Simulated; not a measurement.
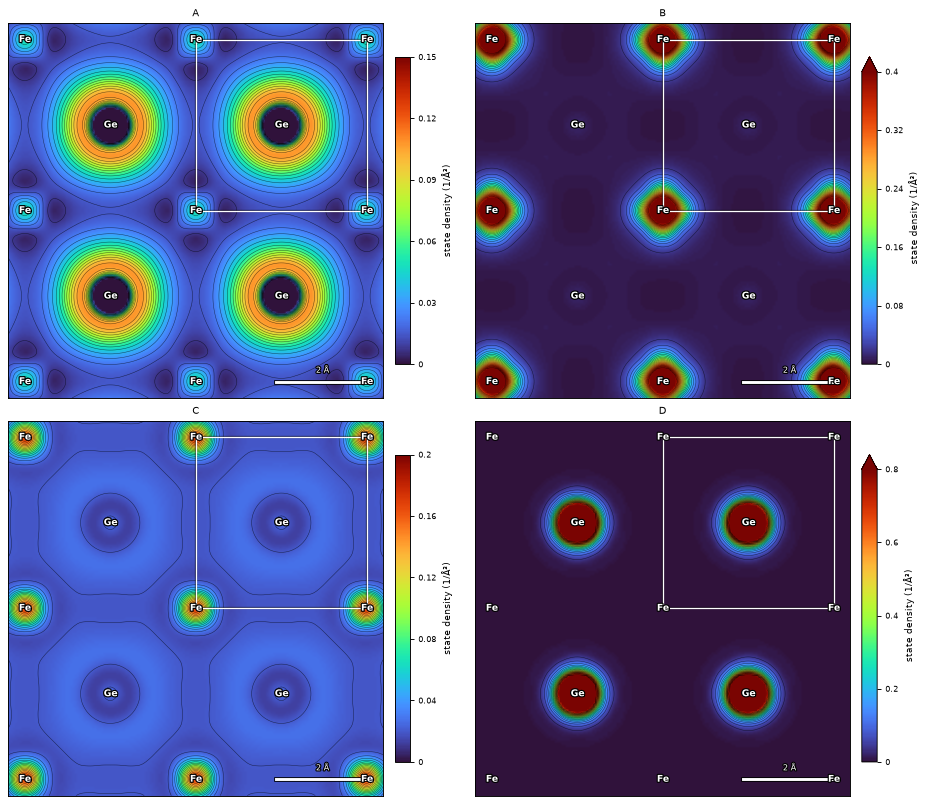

Fe3Ge: densities of the states in four energy windows, on the (100) plane of the conventional cell.

Space group Pm-3m; the calculation finds a residual pressure of about −3 GPa at this fixed cell; spin-polarised. Net moment 6.5 μB in the 4-atom cell of the calculation; other magnetic orders weren't tried. The cell comes from a database of computed structures, not from a measurement.

These are results of an electronic-structure code, DFT PBE, scalar-relativistic, plane waves, PAW, not measurements.

Core electrons are frozen (PAW), so the fields are smoothed inside the atomic spheres.

```
CELL_PARAMETERS angstrom
3.66050 0.00000 0.00000
0.00000 3.66050 0.00000
0.00000 0.00000 3.66050
ATOMIC_POSITIONS crystal
Fe 0.00000 0.50000 0.50000
Fe 0.50000 0.50000 0.00000
Fe 0.50000 0.00000 0.50000
Ge 0.00000 0.00000 0.00000
```

The windows, about the Fermi level, are −24.91 to −24.79 eV, −12.2 to −9.2 eV, −7.6 to −5.1 eV and −0.25 to +0.25 eV. Which panel shows which?

Answer. Panel A: −12.2 to −9.2 eV, a separate group of bands, mainly Ge 4s (60 %), Fe 4s (25 %) and Fe 3d (10 %).
Panel B: −0.25 to +0.25 eV, the states at the Fermi level, mainly Fe 3d (90 %) and Ge 4p (10 %).
Panel C: −7.6 to −5.1 eV, the lower third of the occupied valence band, mainly Ge 4p (40 %), Fe 3d (30 %) and Fe 4s (25 %).
Panel D: −24.91 to −24.79 eV, a separate group of bands (semicore or deep states), mainly Ge 3d (over 95 %).
The characters are Löwdin shares on a minimal set of atomic orbitals. At the bottom of an sp band the diffuse p orbitals of such a set take a share of s-like charge between the atoms, so the p share there is overstated.

Run time: 13 s on 2 threads of Arm Neoverse N1, with other jobs on the host, peak memory 0.47 GiB.
